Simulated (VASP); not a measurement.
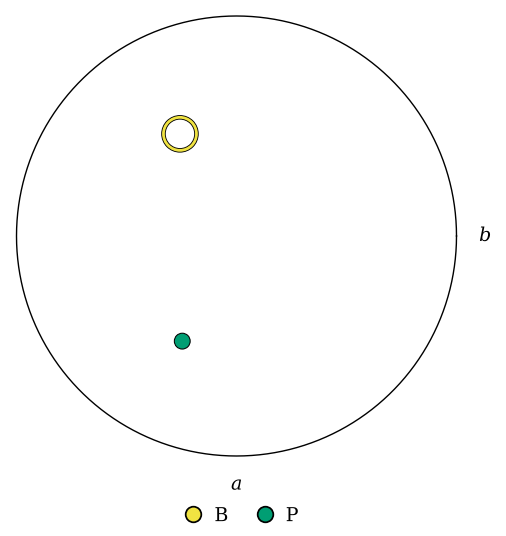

For BPO4, the geometry relaxed with VASP Kohn-Sham DFT of a periodic cell, PBE, VASP PAW PBE potentials, hard (VASP 6.6.1): directions from one oxygen atom at (0.241, 0.633, 0.373) to its bonded neighbours, in stereographic projection down c (filled: above the plane of the page or in it, open: below). Symmetry computed with spglib at a tolerance of 0.002 Å; standard conventional cell.

Neighbours are counted up to 1.74 Å for B, 2.01 Å for P.

```
P O B
1.0
     4.42428    0.00000    0.00000
     0.00000    4.42428    0.00000
     0.00000    0.00000    6.70817
P O B
2 8 2
Direct
  0.00000 0.00000 0.00000
  0.50000 0.50000 0.50000
  0.24123 0.63350 0.37307
  0.86650 0.74123 0.12693
  0.75877 0.36650 0.37307
  0.13350 0.25877 0.12693
  0.74123 0.13350 0.87307
  0.36650 0.24123 0.62693
  0.25877 0.86650 0.87307
  0.63350 0.75877 0.62693
  0.00000 0.50000 0.25000
  0.50000 0.00000 0.75000
```

**How many neighbours are there, and at what angles?**

2: 1 B at 1.47 Å, 1 P at 1.54 Å. Angles between bonds: 134° (1×).

**What is the site's symmetry in the crystal?**

Point group 1 (C1), order 1: the identity alone. In I-4 (No. 82) this is Wyckoff position 8g.

Cost: the PBE cell relaxation behind this (6 atoms in its input) took 41 min (wall time) on one MPI rank of AMD EPYC 9R45 (Zen 5). The command was `mpirun -np 1 vasp_std > vasp.out`. The host was shared, so the time is rough.
